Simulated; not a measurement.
**Geometry relaxation, with input and output: PtTe (part 2 of 2)**

The same run, continued: PtTe (R-3m, 4 atoms in the cell); DFT, PBE-D3(BJ), plane waves, PAW, no spin polarisation; cutoff 420 eV, 8×8×8 k-mesh, Fermi–Dirac smearing of 0.02 eV. The structure derives from an entry of the Crystallography Open Database.

Geometry of the input (Å; fractional positions):
```
1.9816  1.1441  6.6610
-1.9816  1.1441  6.6610
0.0000  -2.2881  6.6610
Te 0.5980  0.5980  0.5980
Te 0.4020  0.4020  0.4020
Pt 0.8703  0.8703  0.8703
Pt 0.1297  0.1297  0.1297
```

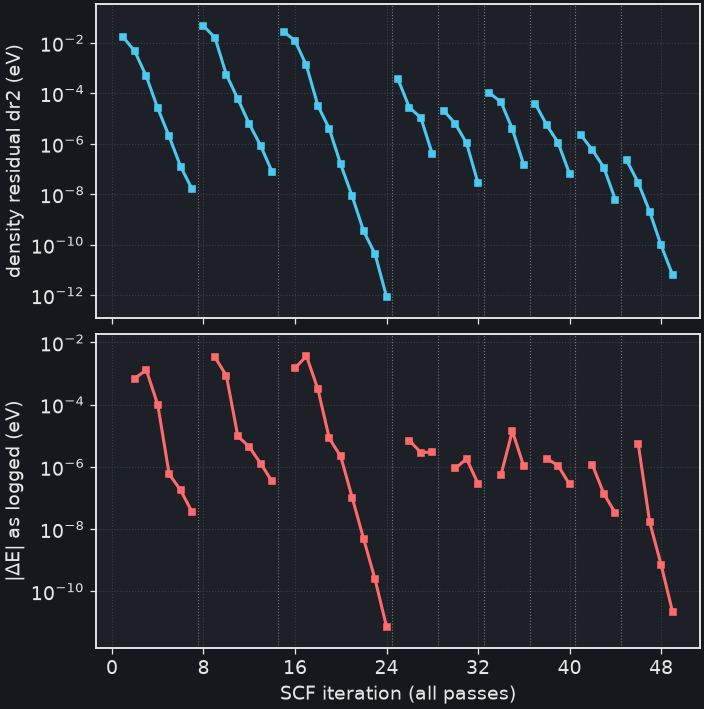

**Figure 1.** Convergence of the self-consistent field: density residual dr2 and size of the energy change against the SCF iteration. The dotted lines part the SCF passes of the relaxation: geometry steps, rejected trials and re-solves on a re-selected basis. The 9 passes take 4 to 10 iterations each, 49 in all.

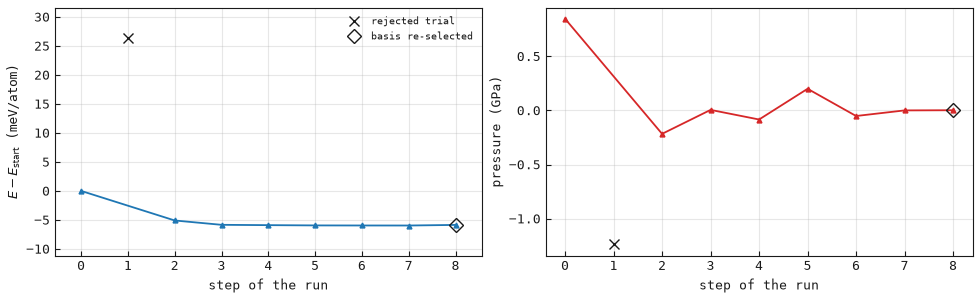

**Figure 2.** Progress of the relaxation, step by step (the first geometry is step 0 here and step 1 in the log).

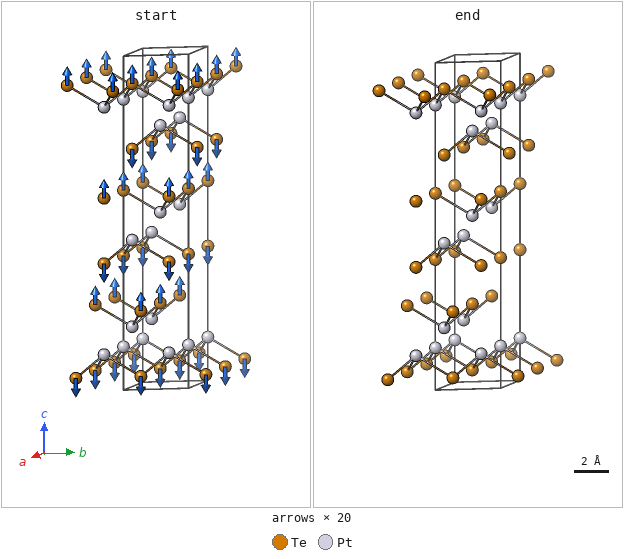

**Figure 3.** Before (left) and after (right) the relaxation, at one scale (ball-and-stick view of the cell 3 times as large as that of the calculation, set on its symmetry axes, repeated 2 × 1 × 1, with bonded neighbours outside it, seen slightly off an axis). The blue arrows give the displacements (without the part carried along by the change of the cell), magnified 20 times. The largest moves relative to the cell, 0.058 Å, are those of Te1 and Te2. Largest moves by element: Te 0.058 Å, Pt 0.011 Å. The volume changes by −1.6 %, with a = b 3.963 → 3.971 Å (+0.2 %), c 19.983 → 19.583 Å (−2.0 %). Among the contacts that change: Te1–Pt3 2.593 → 2.607 Å. The space group stays R-3m (No. 166). After 7 geometry steps the energy has fallen by 6.0 meV per atom. The largest force component goes from 0.37 to 0.00023 eV/Å. Pressure: 0.85 GPa at the start and 0.00 GPa at the end. The line search rejected the trial step at point 1 (counted from 0) and went back. A last SCF at the same geometry on a re-selected plane-wave basis shifts the energy by +0.1 meV per atom. (Atoms are counted from 1 in the order of the input.)

```
basis re-selected at this cell: Δ(F+E_penalty+E_count) = +4.064e-4 eV, ΔP = +0.002 GPa vs the last step (what re-selecting the basis moved, of the pressure what is left beyond the Pulay correction that the steps carried, after the strain that the cell walked since its last selection, with what the two solves' SCF thresholds leave and, on support functions, any second-order correction that the steps lacked; it is no measure of the basis error at this ecutwfc). This SCF's stress stands 3.06e-3 GPa from its target on what of the cell is left free (relax.cell.stress_tol is 5.00e-2 GPa) and its largest allowed force component is 2.30e-4 eV/Å (relax.f_tol is 5.00e-3 eV/Å): within both
SCF converged after 5 iterations
Free energy (F): -39009.578277 eV
Harris-Foulkes:  -39009.578277 eV  (|F-HF|=7.28e-12)
Internal energy: -39009.575451 eV  (E = F + TS)
E sigma→0 (E₀):  -39009.576864 eV
Entropy (-TS):   -0.002826 eV (-0.707 meV/atom)
Fermi energy:    14.909788 eV
--- Per-component energies (eV) ---
  E_band       = -902.137017
  E_kinetic    = 1641.452745
  E_local      = -6672.603023  (includes V_loc(G=0)·N_el)
  E_nonlocal   = -221.396664
  E_hartree    = 3253.402187
  E_xc         = -774.195990
  E_vxc        = -816.785111  (∫ρ·V_xc dr)
  E_paw        = -28234.195004  (= ΣΔE_a)
  E_vpaw       = -1339.609492  (= ΣTr[D̂ρ^β])
  E_aug_tail   = 0.000030  (compensation charges beyond the density's cutoff)
  E_ewald      = -7999.670996
  E_disp       = -2.368737  (pairwise vdW)
  E_smearing   = -0.002826  (= −TS)
  E_closure    = 0.000000  (closes the sum)
  Σ components = -39009.578277   (vs F -39009.578277, Δ=0.00e0)
--- Forces (eV/Å), atoms counted from 1 ---
  atom   1  Te    -0.00000000     0.00000000     0.00004309
  atom   2  Te     0.00000000    -0.00000000    -0.00004309
  atom   3  Pt    -0.00000000    -0.00000000     0.00022984
  atom   4  Pt     0.00000000     0.00000000    -0.00022984
  max |Σ_I F_I| component: 5.78e-19 eV/Å
--- Stress (GPa, compression-positive) ---
        0.003063      -0.000000      -0.000000
       -0.000000       0.003063      -0.000000
       -0.000000      -0.000000      -0.001266
  P = ⅓ Tr σ = 0.0016 GPa (0.016 kbar)
--- Band table (eV; the first three rows and the last of 65) ---
  k-point 0: bands = ["-83.4614", "-83.4400", "-37.8128", "-37.8128", "-37.6824", "-37.6824", "-37.6428", "-37.5423", "-22.4896", "-22.4896", "-22.4817", "-22.4817", "-22.4656", "-22.4656", "-22.4628", "-22.4628", "-22.4601", "-22.4597", "1.4804", "3.2618", "8.0031", "9.4732", "9.4732", "10.1753", "10.1753", "10.6298", "11.8927", "11.8927", "12.9702", "12.9702", "13.1823", "15.4008", "15.4008", "15.7914", "16.1960", "17.7593", "17.7593", "19.6372", "21.1212", "21.2512", "21.2512"]
  k-point 1: bands = ["-83.4607", "-83.4407", "-37.8152", "-37.8129", "-37.6996", "-37.6803", "-37.6261", "-37.5427", "-22.4895", "-22.4893", "-22.4820", "-22.4812", "-22.4662", "-22.4659", "-22.4632", "-22.4622", "-22.4596", "-22.4590", "1.6407", "3.3090", "8.1773", "9.5074", "9.5635", "9.9489", "10.3749", "10.6747", "11.4940", "11.6518", "12.9467", "12.9915", "13.2445", "14.2022", "15.3461", "16.0813", "16.6100", "17.2207", "17.3247", "20.1698", "20.5208", "21.2182", "21.6732"]
  k-point 2: bands = ["-83.4587", "-83.4427", "-37.8206", "-37.8126", "-37.7253", "-37.6756", "-37.6014", "-37.5443", "-22.4892", "-22.4884", "-22.4827", "-22.4798", "-22.4676", "-22.4663", "-22.4637", "-22.4610", "-22.4584", "-22.4577", "2.0734", "3.4406", "8.4919", "9.1092", "9.6411", "10.0947", "10.6347", "10.9008", "11.2115", "11.4538", "12.6959", "12.8306", "13.0470", "13.2483", "14.3136", "15.1865", "16.2209", "16.4944", "18.2170", "19.3659", "20.3249", "21.7270", "22.5037"]
  k-point 64: bands = ["-83.4614", "-83.4400", "-37.8128", "-37.8128", "-37.6824", "-37.6824", "-37.6427", "-37.5423", "-22.4897", "-22.4897", "-22.4817", "-22.4817", "-22.4660", "-22.4660", "-22.4624", "-22.4624", "-22.4623", "-22.4574", "1.9889", "2.4090", "9.4238", "9.5122", "9.5122", "10.0887", "10.0887", "10.2401", "11.9090", "11.9090", "12.9942", "12.9942", "13.2344", "13.2540", "16.1422", "16.1422", "16.6208", "16.6208", "18.5037", "19.4844", "19.5148", "21.7241", "21.7241"]
--- Relaxed structure (8 steps of the walk, 7 accepted, 1 SCFs on fresh bases) ---
  F+E_penalty+E_count = -39009.57827719 eV   max|allowed force component| = 2.298e-4 eV/Å   (the final SCF, on the basis selected at the relaxed cell)
  cell:  # Å, volume = 89.1266 Å³
    - [1.9853038254215007, 1.1462156980302967, 6.5277379805564895]
    - [-1.9853038254215007, 1.1462156980302967, 6.5277379805564895]
    - [2.0568498363384807e-40, -2.2924313960605933, 6.5277379805564895]
  atoms:
    - { symbol: Te, position: [0.6009715535017064, 0.6009715535017064, 0.6009715535017064] }
    - { symbol: Te, position: [0.3990284464982938, 0.3990284464982938, 0.3990284464982938] }
    - { symbol: Pt, position: [0.8708971794117446, 0.8708971794117446, 0.8708971794117446] }
    - { symbol: Pt, position: [0.12910282058825553, 0.12910282058825553, 0.12910282058825553] }
```

File v_z.tsv:
```
# z_ang	v_es[eV]	v_tot[eV]
# format = dft-planar-average/11
# xc	pbe
# density_cutoff_ev	1680
# datasets	Te=:simpson_from_first_knot:soft	Pt=:simpson_from_first_knot:soft
# lattice	1.985303825	1.146215698	6.527737981
# lattice	-1.985303825	1.146215698	6.527737981
# lattice	0.000000000	-2.292431396	6.527737981
# sites	4
# site	52	0.000000000	0.000000000	11.768954505
# site	52	0.000000000	0.000000000	7.814259437
# site	78	-0.000000000	0.000000000	17.054965786
# site	78	-0.000000000	0.000000000	2.528248156
0.000000	7.586596e0	-3.796560e0
0.256243	7.668420e0	-3.691494e0
0.512487	7.842944e0	-3.462280e0
0.768730	7.952055e0	-3.297478e0
1.024973	7.988544e0	-3.225088e0
1.281217	8.161003e0	-3.048486e0
1.537460	8.692606e0	-2.538256e0
1.793703	9.611379e0	-1.628341e0
2.049947	1.070185e1	-5.140310e-1
2.306190	1.169629e1	5.193045e-1
2.562433	1.243180e1	1.283904e0
2.818676	1.282401e1	1.664233e0
3.074920	1.291966e1	1.703315e0
3.331163	1.290221e1	1.634221e0
3.587406	1.290221e1	1.634221e0
3.843650	1.291966e1	1.703315e0
4.099893	1.282401e1	1.664233e0
4.356136	1.243180e1	1.283904e0
4.612380	1.169629e1	5.193045e-1
4.868623	1.070185e1	-5.140310e-1
5.124866	9.611379e0	-1.628341e0
5.381110	8.692606e0	-2.538256e0
5.637353	8.161003e0	-3.048486e0
5.893596	7.988544e0	-3.225088e0
6.149840	7.952055e0	-3.297478e0
6.406083	7.842944e0	-3.462280e0
6.662326	7.668420e0	-3.691494e0
```

Trajectory as extended XYZ (Å, eV, eV/Å), 9 frames, from step=1 to step=9:
```
4
Lattice="1.9816 1.1441 6.6610 -1.9816 1.1441 6.6610 0.0000 -2.2881 6.6610" Properties=species:S:1:pos:R:3:forces:R:3 step=1 energy=-39009.55482 pressure_GPa=0.85
Te    0.0000    0.0000   11.9499    0.0000   0.0000   0.3710
Te    0.0000    0.0000    8.0332    0.0000   0.0000  -0.3710
Pt    0.0000    0.0000   17.3920    0.0000   0.0000  -0.1082
Pt    0.0000    0.0000    2.5911    0.0000   0.0000   0.1082
4
Lattice="1.9710 1.1380 6.4641 -1.9710 1.1380 6.4641 0.0000 -2.2759 6.4641" Properties=species:S:1:pos:R:3:forces:R:3 step=2 energy=-39009.44909 pressure_GPa=-1.24 accepted=F
Te    0.0000    0.0000   11.7850    0.0000   0.0000  -0.9464
Te    0.0000    0.0000    7.6073    0.0000   0.0000   0.9464
Pt    0.0000    0.0000   16.9373    0.0000   0.0000  -0.2642
Pt    0.0000    0.0000    2.4550    0.0000   0.0000   0.2642
4
Lattice="1.9811 1.1438 6.6054 -1.9811 1.1438 6.6054 0.0000 -2.2876 6.6054" Properties=species:S:1:pos:R:3:forces:R:3 step=3 energy=-39009.57522 pressure_GPa=-0.22
Te    0.0000    0.0000   11.8974    0.0000   0.0000   0.0712
Te    0.0000    0.0000    7.9187    0.0000   0.0000  -0.0712
Pt    0.0000    0.0000   17.2597    0.0000   0.0000  -0.0804
Pt    0.0000    0.0000    2.5564    0.0000   0.0000   0.0804
4
Lattice="1.9862 1.1467 6.5302 -1.9862 1.1467 6.5302 0.0000 -2.2935 6.5302" Properties=species:S:1:pos:R:3:forces:R:3 step=4 energy=-39009.57821 pressure_GPa=0.00
Te    0.0000    0.0000   11.7690    0.0000   0.0000   0.0491
Te    0.0000    0.0000    7.8217    0.0000   0.0000  -0.0491
Pt    0.0000    0.0000   17.0648    0.0000   0.0000  -0.0674
Pt    0.0000    0.0000    2.5259    0.0000   0.0000   0.0674
4
Lattice="1.9861 1.1467 6.5255 -1.9861 1.1467 6.5255 0.0000 -2.2934 6.5255" Properties=species:S:1:pos:R:3:forces:R:3 step=5 energy=-39009.57843 pressure_GPa=-0.08
Te    0.0000    0.0000   11.7650    0.0000   0.0000   0.0093
Te    0.0000    0.0000    7.8114    0.0000   0.0000  -0.0093
Pt    0.0000    0.0000   17.0529    0.0000   0.0000  -0.0561
Pt    0.0000    0.0000    2.5234    0.0000   0.0000   0.0561
4
Lattice="1.9834 1.1451 6.5291 -1.9834 1.1451 6.5291 0.0000 -2.2902 6.5291" Properties=species:S:1:pos:R:3:forces:R:3 step=6 energy=-39009.57862 pressure_GPa=0.20
Te    0.0000    0.0000   11.7728    0.0000   0.0000   0.0065
Te    0.0000    0.0000    7.8145    0.0000   0.0000  -0.0065
Pt    0.0000    0.0000   17.0585    0.0000   0.0000   0.0063
Pt    0.0000    0.0000    2.5288    0.0000   0.0000  -0.0063
4
Lattice="1.9857 1.1464 6.5278 -1.9857 1.1464 6.5278 0.0000 -2.2929 6.5278" Properties=species:S:1:pos:R:3:forces:R:3 step=7 energy=-39009.57867 pressure_GPa=-0.05
Te    0.0000    0.0000   11.7689    0.0000   0.0000  -0.0053
Te    0.0000    0.0000    7.8144    0.0000   0.0000   0.0053
Pt    0.0000    0.0000   17.0546    0.0000   0.0000   0.0053
Pt    0.0000    0.0000    2.5286    0.0000   0.0000  -0.0053
4
Lattice="1.9853 1.1462 6.5277 -1.9853 1.1462 6.5277 0.0000 -2.2924 6.5277" Properties=species:S:1:pos:R:3:forces:R:3 step=8 energy=-39009.57868 pressure_GPa=-0.00
Te    0.0000    0.0000   11.7690    0.0000   0.0000   0.0001
Te    0.0000    0.0000    7.8143    0.0000   0.0000  -0.0001
Pt    0.0000    0.0000   17.0550    0.0000   0.0000   0.0002
Pt    0.0000    0.0000    2.5282    0.0000   0.0000  -0.0002
4
Lattice="1.9853 1.1462 6.5277 -1.9853 1.1462 6.5277 0.0000 -2.2924 6.5277" Properties=species:S:1:pos:R:3:forces:R:3 step=9 energy=-39009.57828 pressure_GPa=0.00
Te    0.0000    0.0000   11.7690    0.0000   0.0000   0.0000
Te    0.0000    0.0000    7.8143    0.0000   0.0000   0.0000
Pt    0.0000    0.0000   17.0550    0.0000   0.0000   0.0002
Pt    0.0000    0.0000    2.5282    0.0000   0.0000  -0.0002
```

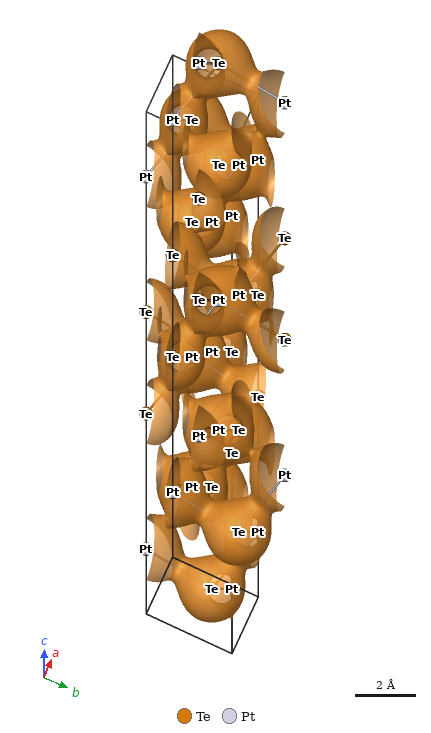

**Figure 4.** Isosurface of the valence charge density (pseudo) at 0.4 e/Å³ (orange), seen at an oblique angle. Sticks mark near contacts. The outline is the cell set on symmetry axes. At this value the density is joined into sheets; it holds about 85 % of the electrons treated as valence (semicore included). On the grid the lowest density along these lines, outside the cores, is 0.54 e/Å³ (Te–Pt, 2.61 Å). The fields are those of the smooth PAW valence density.

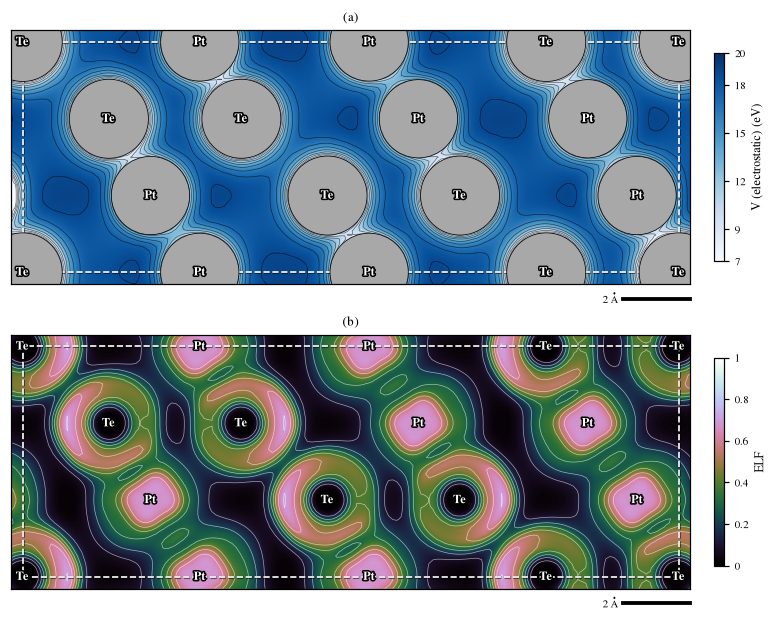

**Figure 5.** (a) electrostatic potential energy of an electron; (b) electron localisation function on the (110) plane of the conventional cell. Grey discs, where drawn, cover atomic cores. The plane passes through Te and Pt nuclei. Te–Pt (2.61 Å): the ELF is about 0.50 at the midpoint. The strong features right at Pt lie inside the PAW spheres (semicore, d or f shells) and say nothing about bonding. Outside the cores the potential energy rises away from the atoms and is highest about 2.4 Å from the nearest atoms; outside the discs it spans about 11 eV, and its zero is arbitrary.

Run time: the PBE-D3(BJ) relaxation behind this (4 atoms in its input) needed 17 s of wall time on 4 threads of Intel Xeon Platinum 8559C (Emerald Rapids), with a peak memory of 0.62 GiB. Command: `dft run input.yaml --threads 4 --pin off --max-ram 7372MiB --backend cpu --events-out ev --progress --plain --runs-dir out`. The host was shared with other jobs. The program was a development build.
